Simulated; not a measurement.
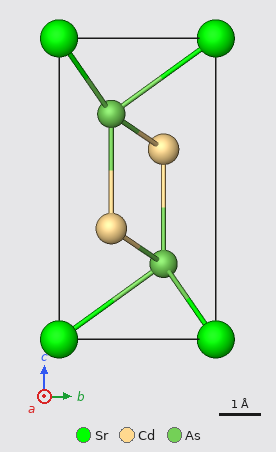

Starting structure of a crystal of SrCd2As2 (built on the database type). Style: ball-and-stick. Shown: the cell of the calculation, along the a axis.

Case: structure listed in a database for this formula (P-3m1, No. 164).

Theory: DFT PBE, scalar-relativistic, plane waves, PAW.

Input
```yaml
crystal:
  lattice:
    - [4.4829694236, 0.0, 0.0]
    - [-2.2414847118, 3.8823654053, 0.0]
    - [0.0, 0.0, 7.45633266]
  atoms:
    - { symbol: Sr, position: [0.0, 0.0, 0.0] }
    - { symbol: Cd, position: [0.33333333, 0.66666667, 0.63181685] }
    - { symbol: Cd, position: [0.66666667, 0.33333333, 0.36818315] }
    - { symbol: As, position: [0.66666667, 0.33333333, 0.74913533] }
    - { symbol: As, position: [0.33333333, 0.66666667, 0.25086467] }
basis:
  ecutwfc: 420
kpoints:
  mp_grid: { grid: [12, 12, 6] }
hamiltonian:
  xc: pbe
scf:
  occupations: { method: gaussian, width: 0.01 }
output:
  forces: true
  stress: true
  eigenvalues: true
relax:
  adjacent_minimum: "off"
  f_tol: 0.01
  max_steps: 80
  cell: { stress_tol: 0.05 }
```

Command:
```bash
dft run input.yaml --threads 1 --pin off --max-ram 2560MiB --backend cpu --events-out ev --progress --plain --runs-dir out
```

**Predict the outcome.**

The largest moves relative to the cell, 0.008 Å, are those of As4 and As5. As4 goes along +c. By element the largest moves are As 0.008 Å, Cd 0.006 Å. Sr stays in place. Cell: a = b 4.483 → 4.515 Å (+0.7 %), c 7.456 → 7.488 Å (+0.4 %). Volume +1.9 %. Some distances before and after: Cd2–As5 2.841 → 2.867 Å, Cd2–As4 2.732 → 2.752 Å, Sr1–As4 3.193 → 3.208 Å. The space group stays P-3m1 (No. 164). After 3 accepted moves (4 points after the start) the energy has fallen by 1.7 meV per atom. The largest force component goes from 0.11 to 0.0044 eV/Å. The pressure goes from 1.03 to −0.02 GPa. The SCF was repeated once at an unchanged geometry on a basis and grid sized afresh for the cell, which shifted the energy by 0.1 meV per atom at most.

The PBE cell relaxation behind this (5 atoms in its input) needed 3.6 min on one thread of Arm Neoverse V1, with a peak memory of 0.7 GiB. The host was shared, so the time is rough. The program was a development build.
